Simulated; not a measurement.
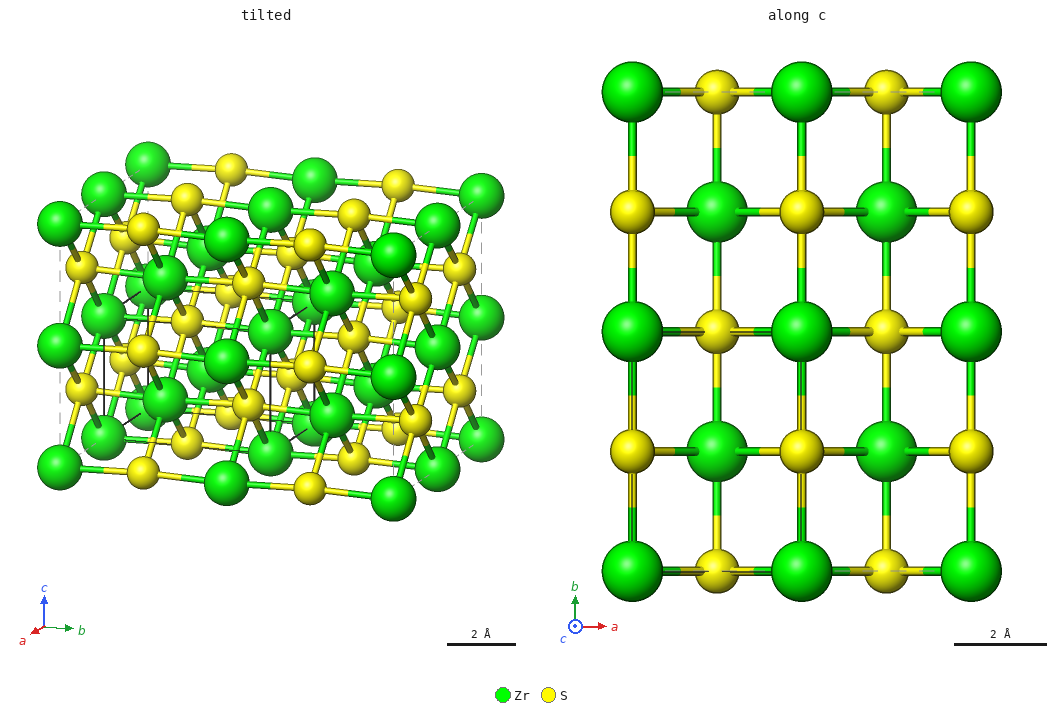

Ball-and-stick representation of a periodic structure, projected slightly off an axis and along the c axis. The solid frame is a single conventional unit cell within a 2×2×2 block. Cell: a = 3.712 Å, b = 5.250 Å, c = 3.712 Å, α = 90.00°, β = 90.00°, γ = 90.00°.

Characterise what is shown.

Formula: ZrS. It is body-centred orthorhombic, space group Imm2 (No. 44). The cell holds 4 atoms (2 Zr, 2 S), Z = 2. Zr is coordinated by six S in an octahedral arrangement at about 2.6 to 2.7 Å. Around each S lie six Zr in an octahedral arrangement at about 2.6 to 2.7 Å. Not all metal-metal contacts are counted. The bonds build a three-dimensional framework.

Origin of the cell: a structure as deposited in the Crystallography Open Database. The cell was then strained or its atoms displaced on purpose. It was run through an electronic-structure code as a DFT input.

The r2SCAN single point behind this (2 atoms in its input) took 2.2 min on one thread of Intel Xeon at 2.5 GHz (Skylake/Cascade Lake), with a peak memory of 0.92 GiB. The host was shared with other jobs. The program was a development build.
